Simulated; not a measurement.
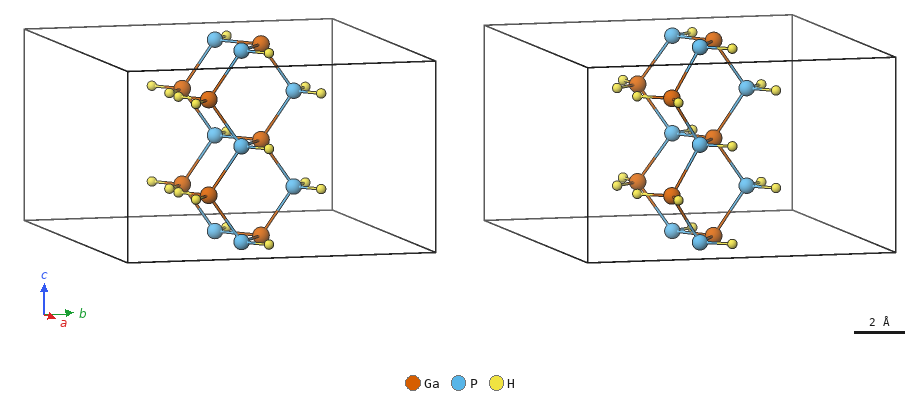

Two geometries of a wire of composition Ga₃P₃H₈, drawn at one scale. One is the start of a relaxation, the other its converged end. The picture is a ball-and-stick view of the 2 repeat of the cell, with the vacuum cut short, seen slightly off an axis.

Theory: DFT PBE, scalar-relativistic, plane waves, PAW. Settings: plane-wave cutoff 420 eV; k-point mesh 1 × 1 × 9; occupations gaussian; smearing width 0.05 eV; no spin polarisation; cell relaxed at fixed a, b, alpha, beta, gamma; force threshold 0.02 eV/Å; at most 45 steps.

Question: Which one is relaxed?

Answer: The right one is the relaxed one. Case: wire along [1 1 0], 6 atoms a period, capped with H. The largest moves relative to the structure's centre, 1.09 Å, are those of H atoms. Largest moves by element: H 1.09 Å, Ga 0.56 Å, P 0.30 Å. Along the periodic axis the drawn cell goes c 7.785 → 7.942 Å (+2.0 %). Some distances before and after: Ga–P 2.384 → 2.332 Å, Ga–P 2.384 → 2.432 Å, Ga–H 1.570 → 1.556 Å, H–P 1.420 → 1.425 Å. Among the angles between lasting bonds that change: H–Ga–H 109.5° → 125.5°, P–Ga–P 109.5° → 120.7°, H–P–H 109.5° → 99.0°. The energy falls by 0.976 eV per cell of the calculation in 9 accepted moves (10 points after the start). The largest force component goes from 0.89 to 0.017 eV/Å. The SCF was repeated once at an unchanged geometry on a basis and grid sized afresh for the cell, which shifted the energy by 2.8 meV per cell of the calculation at most.

Time and hardware: the PBE cell relaxation behind this (14 atoms in its input) needed 82 s of wall time on 4 threads of Arm Neoverse V2, with a peak memory of 1.3 GiB. Launch command: `dft run input.yaml --threads 4 --pin off --max-ram 11264MiB --backend cpu --events-out ev --progress --plain --runs-dir out`. The host was shared, so the time is rough. The program was a development build.
